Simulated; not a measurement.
Run report: In₆GeN₆, geometry relaxation (part 4 of 4)

In₆GeN₆ (slab, 13 atoms in the cell); DFT r2SCAN, scalar-relativistic, plane waves, PAW, spin-polarised; cutoff 500 eV, 8×5×1 k-mesh, Gaussian smearing of 0.05 eV, collinear spins. The structure derives from an entry of the Crystallography Open Database. The input holds or restrains some coordinates. It belongs to a series of runs on one base structure; here: Ge put at a top N site.

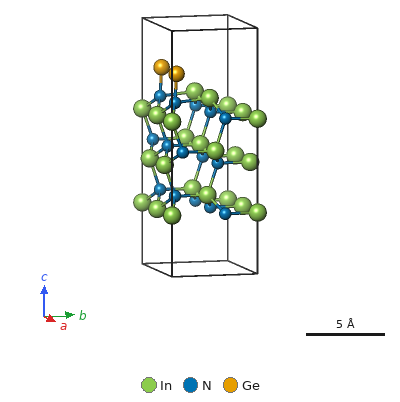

*The geometry at step 7 of the log (ball-and-stick view of the 2 × 1 repeat of the cell, with the vacuum cut short, seen slightly off an axis).*

### The input
```yaml
crystal:
  lattice:
    - [3.5471207532, 0.0, 0.0]
    - [0.0, 5.7227555596, 0.0]
    - [0.0, 0.0, 26.167758926]
  atoms:
    - { symbol: In, position: [0.0, 0.0021670107, 0.3248272053] }
    - { symbol: "N", position: [0.0, 0.6228329893, 0.3248272053] }
    - { symbol: In, position: [0.5, 0.5021670107, 0.3639580137] }
    - { symbol: "N", position: [0.5, 0.1228329893, 0.3639580137] }
    - { symbol: In, position: [0.5, 0.0021670107, 0.4422196305] }
    - { symbol: "N", position: [0.5, 0.6228329893, 0.4422196305] }
    - { symbol: In, position: [0.0, 0.5000578454, 0.4790826353] }
    - { symbol: "N", position: [0.0, 0.1218106484, 0.4802471983] }
    - { symbol: In, position: [0.0, 0.0036217563, 0.5618665731] }
    - { symbol: "N", position: [0.0, 0.6268726242, 0.5593983329] }
    - { symbol: In, position: [0.5, 0.4731487027, 0.5880143502] }
    - { symbol: "N", position: [0.5, 0.1186906029, 0.5970318388] }
    - { symbol: Ge, position: [0.5, 0.1186906029, 0.6704045723], spin: 2.0 }
basis:
  ecutwfc: 500
kpoints:
  mp_grid: { grid: [8, 5, 1] }
hamiltonian:
  xc: r2scan
scf:
  occupations: { method: gaussian, width: 0.05 }
output:
  forces: true
  eigenvalues: true
  populations: true
  write_density: true
  write_potential: true
  elf: true
  volumetric_format: npy
magnetization:
  spin_polarized: true
relax:
  adjacent_minimum: "off"
  f_tol: 0.03
  max_steps: 70
  constraints: [{ sites: [0, 1, 2, 3, 4, 5] }]
efield:
  axis: 3
  dipole_correction: true
  ramp_width: 0.04
```

Launched with:
```bash
dft run input.yaml --threads 4 --pin off --max-ram 10240MiB --backend cpu --events-out ev --progress --plain --runs-dir out
```

### Key numbers

- outcome: converged under the restraints of the input
- electrons treated: 122
- free energy: −40279.5610 eV
- work function, top face: 4.62 eV
- work function, bottom face: 4.38 eV
- Fermi energy: 1.221 eV
- gap on the k-point mesh: none (metallic)
- net moment of the cell: 0.80 μB
- integrated absolute moment: 0.88 μB
- final volume: 531.19 Å³
- work function (upper face): 4.62 eV
- largest force (length of the vector) at the end, held atoms and coordinates included: 1.817 eV/Å
- hardware: 4 threads of Arm Neoverse V1, 24 GiB of memory available, shared host
- wall time: 17 min (CPU time 66 min)
- peak memory: 3.1 GiB

### Remarks

The electronic state found may not be the lowest one. Warnings of the run: the exchange-correlation potential is rough where the density is thin.
